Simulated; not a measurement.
System: RbLuSe$_{2}$, space group R-3m, 4 atoms in the primitive cell. The cell is scaled at fixed shape and fractional positions. At 29.06 Å³/atom, a = 4.129 Å, c = 23.614 Å (hexagonal axes). Level of theory: PBEsol, built-in PAW set, no spin polarisation, no spin-orbit coupling, 7×7×7 k mesh, 420 eV cutoff, Fermi-Dirac smearing of 0.03 eV.

At −1.1 GPa the lowest conduction level lies 2.53 eV (Γ) above the valence top at Γ.

Question: How does this level move from −3.4 GPa to 2.1 GPa?

Answer: Γ rises by 0.29 eV. A straight line through the points has a slope of +55 at Γ (meV per GPa). The points bend away from straight lines by up to 0.03 eV, so these are means over the range.

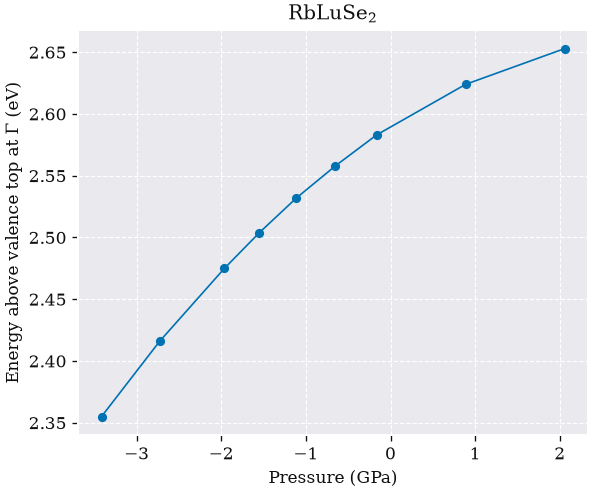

Lowest conduction level at Γ, counted from the valence-band top at Γ.

```csv
pressure,Γ (eV),volume (Å³/atom)
−3.4 GPa,2.35,30.80
−2.7 GPa,2.42,30.22
−2.0 GPa,2.48,29.64
−1.5 GPa,2.50,29.35
−1.1 GPa,2.53,29.06
−0.7 GPa,2.56,28.77
−0.2 GPa,2.58,28.48
0.9 GPa,2.62,27.90
2.1 GPa,2.65,27.32
```

The smallest gap over all k points computed is 1.98, 1.94, 1.90, 1.88, 1.86, 1.84, 1.82, 1.77 and 1.71 eV in turn; it lies up to 0.94 eV under the lowest value plotted. The PAW data sets were made with another functional. Spin-orbit coupling is left out, which matters for Lu and Se. LDA, GGA and most meta-GGA functionals understate gaps. Semilocal functionals put the filled 4f levels of Lu too high. A mesh with an odd division misses points of the zone boundary, where a smaller gap can lie.

Time and hardware: 9 timed runs behind this (inputs of 4 atoms) took 8 to 55 s of wall time each (median 12 s), on one thread of various AMD EPYC, Arm Neoverse and Intel Xeon processors. Launch command: `dft run input.yaml --threads 1 --pin off --max-ram 4096MiB --backend cpu --events-out ev --progress --plain --runs-dir out`. The hosts were shared with other jobs. The program was a development build.
